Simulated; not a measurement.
GaF₃ (space group R-3c, No. 167): a calculation's input that goes back to an entry of the Crystallography Open Database (an earlier step may have relaxed or displaced it).

```
Ga F
1.0
     5.01200    0.00000    0.00000
    -2.50600    4.34052    0.00000
     0.00000    0.00000   12.99000
Ga F
6 18
Direct
  0.66667 0.33333 0.33333
  0.00000 0.00000 0.50000
  0.33333 0.66667 0.66667
  0.66667 0.33333 0.83333
  0.00000 0.00000 0.00000
  0.33333 0.66667 0.16667
  0.72578 0.05912 0.41667
  0.94088 0.66667 0.41667
  0.33333 0.27422 0.41667
  0.60755 0.60755 0.25000
  0.39245 0.00000 0.25000
  0.00000 0.39245 0.25000
  0.39245 0.39245 0.75000
  0.60755 0.00000 0.75000
  0.00000 0.60755 0.75000
  0.27422 0.94088 0.58333
  0.05912 0.33333 0.58333
  0.66667 0.72578 0.58333
  0.05912 0.72578 0.08333
  0.27422 0.33333 0.08333
  0.66667 0.94088 0.08333
  0.94088 0.27422 0.91667
  0.72578 0.66667 0.91667
  0.33333 0.05912 0.91667
```

Analyse the octahedral framework, with x, y, z the pseudocubic axes in the order of the Glazer symbol.

Ga at the centres, F at the shared corners, nothing in the cavities: a perovskite-type framework of corner-sharing octahedra with the large cavities empty (ReO3 type).

About x: out of phase, 11.8°; about y: out of phase, 11.8°; about z: out of phase, 11.8°. Glazer symbol a⁻a⁻a⁻ (angles are the components of the best-fitting rigid rotation, averaged over the octahedra).

Ga–F–Ga angles along x: 146.8°; along y: 146.8°; along z: 146.8°.

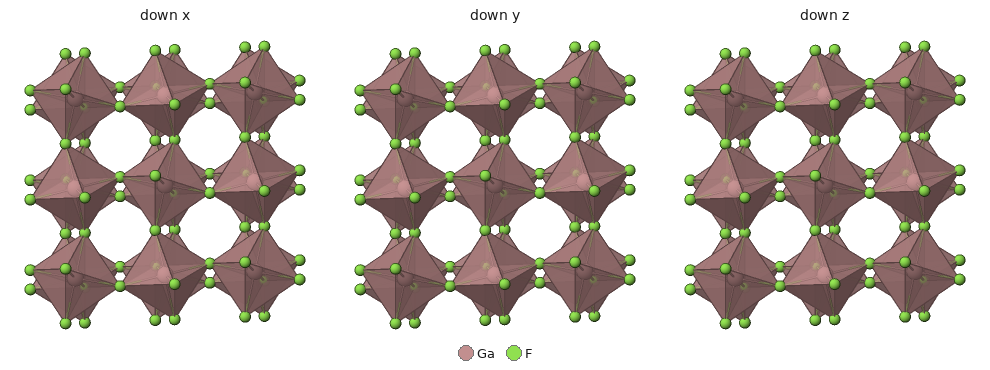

Blocks of 3 × 3 × 3 octahedra, seen down the three pseudocubic axes x, y and z (centre-to-centre directions).

The PBE single point behind this (16 atoms in its input) needed 2.1 s on 4 threads of Arm Neoverse V1, with a peak memory of 0.54 GiB. Launch command: `dft run input.yaml --threads 4 --pin off --max-ram 5120MiB --backend cpu --events-out ev --progress --plain --runs-dir out`. The host was shared, so the time is rough. The program was a development build.
